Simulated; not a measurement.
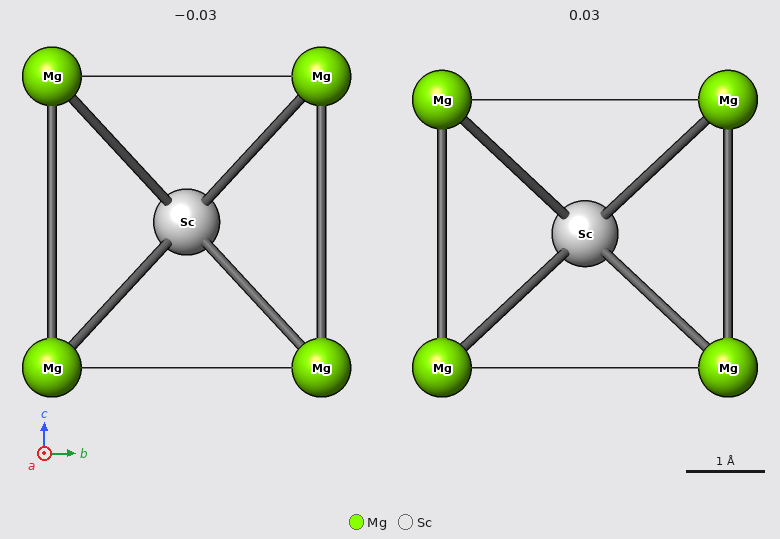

Solid MgSc (set up in Pm-3m), under biaxial strain in the a–b plane (c relaxed, atoms fixed by symmetry), with energies (extrapolated to zero smearing) counted from the relaxed crystal, which is the row at zero. The picture shows the first and the last member. A ball-and-stick model of the cell of the calculation, seen along the a axis.

Computed with an electronic-structure code: DFT PBEsol, scalar-relativistic, plane waves, PAW. (plane-wave cutoff 420 eV; k-point mesh 12 × 12 × 12; occupations gaussian; smearing width 0.1 eV; no spin polarisation; force threshold 0.008 eV/Å)

```csv
strain,energy (meV/atom),a (Å),c (Å)
−0.03,4.85,3.456,3.735
−0.02,?,?,?
−0.01,0.53,3.527,3.615
0.0,0.00,3.563,3.563
0.01,0.72,3.599,3.517
0.02,3.06,3.634,3.476
0.03,7.06,3.670,3.438
```

### Estimate the missing row from the others, and compare with the calculation.

A parabola through three neighbouring rows (−0.03, −0.01, 0.0) gives, with Lagrange weights, (0.3333)(4.85) + (1.0000)(0.53) + (−0.3333)(0.00) = 2.15 meV/atom. The calculation gives 2.10 meV/atom (a = 3.492 Å, c = 3.672 Å). The estimate is 0.05 meV/atom too high. From the first member to the last: Sc–Sc 3.735 → 3.438 Å, Mg–Mg 3.735 → 3.438 Å, Sc–Sc 3.456 → 3.670 Å.

The whole series:

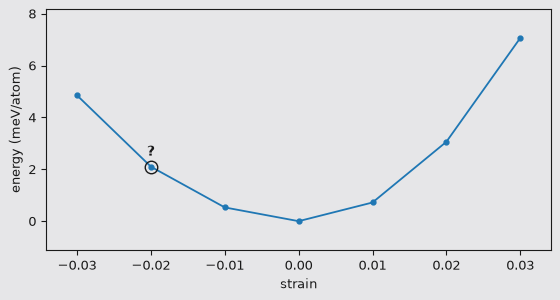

Wall-clock times with 2 atoms in the input, where recorded: PBEsol single point, 4.1 s; PBEsol cell relaxation (6 runs), 39 to 50 s each. They ran on one thread (processor not recorded). This isn't a like-for-like benchmark. The program was a development build.
